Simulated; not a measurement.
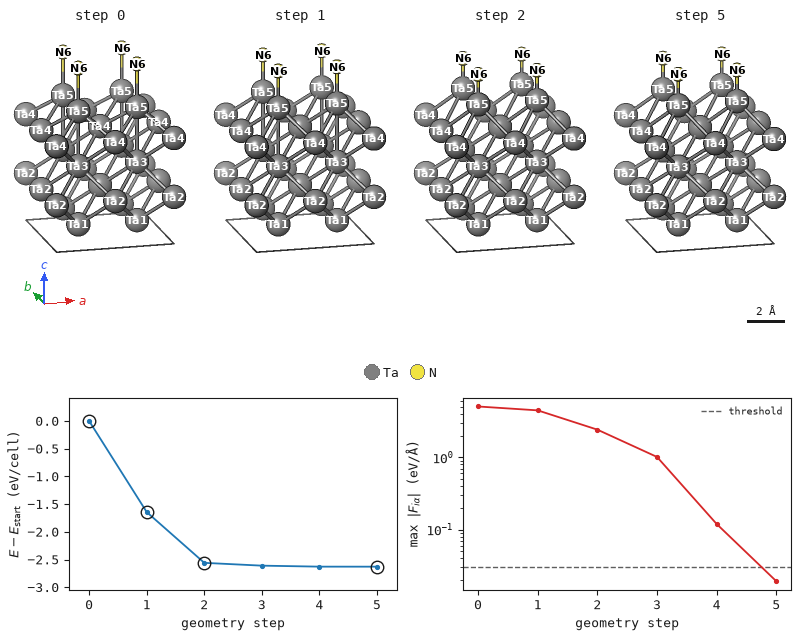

Frames of a constrained relaxation of a slab of composition Ta5N (cut from the Im-3m phase), marked on the history of the run. Style: ball-and-stick. Shown: the 2 × 2 repeat of the cell, outlined in the plane, without the vacuum, slightly off an axis.

Case: N put at a top Ta site. The slab is the (1 0 0) face of Ta with N on it. 2 atoms are held fixed.

The calculation used an electronic-structure code, DFT PBEsol, scalar-relativistic, plane waves, PAW. Set-up: plane-wave cutoff 420 eV; k-point mesh 9 × 9 × 1; occupations gaussian; smearing width 0.1 eV; no spin polarisation; dipole correction; atoms relaxed in a fixed cell; force threshold 0.03 eV/Å; at most 70 steps.

What happens along the run?

Answer. The largest move is that of N6, 0.35 Å along the normal (−c). Largest moves by element: N 0.35 Å, Ta 0.33 Å. The lattice vectors keep their values. Among the contacts that change: Ta5–N6 2.420 → 1.744 Å, Ta3–Ta5 3.077 → 3.446 Å, Ta4–Ta5 2.715 → 2.935 Å, Ta2–Ta4 3.313 → 3.255 Å. Bond angles that change, for instance: Ta4–Ta5–Ta4 117.4° → 104.5°, Ta4–Ta5–N6 121.3° → 127.8°, Ta4–Ta5–Ta4 74.3° → 68.0°. Over 5 geometry steps the energy falls by 2.628 eV per cell of the calculation. Largest force component left free by the constraints: 5.1 eV/Å at the start, 0.019 eV/Å at the end. Cost: 89 s on 1 thread of Arm Neoverse V2, with other jobs on the host, peak memory 0.51 GiB. From step 0 to 1: Ta5 moves most (0.20 Å), energy −1.643 eV per cell of the calculation. From step 1 to 2: N6 moves most (0.20 Å), energy −0.916 eV per cell of the calculation. From step 2 to 5: Ta5 moves most (0.05 Å), energy −69.2 meV per cell of the calculation.

```tsv
step	E − E(0), meV/atom	largest force component, eV/Å
0	0.00	5.0954
1	-273.83	4.5024
2	-426.44	2.4328
3	-434.90	1.0173
4	-437.88	0.1196
5	-437.97	0.0192
```

Limits of the set-up: the periodic images lie only 3.3 Å apart, so the values are limited by the cell's size.
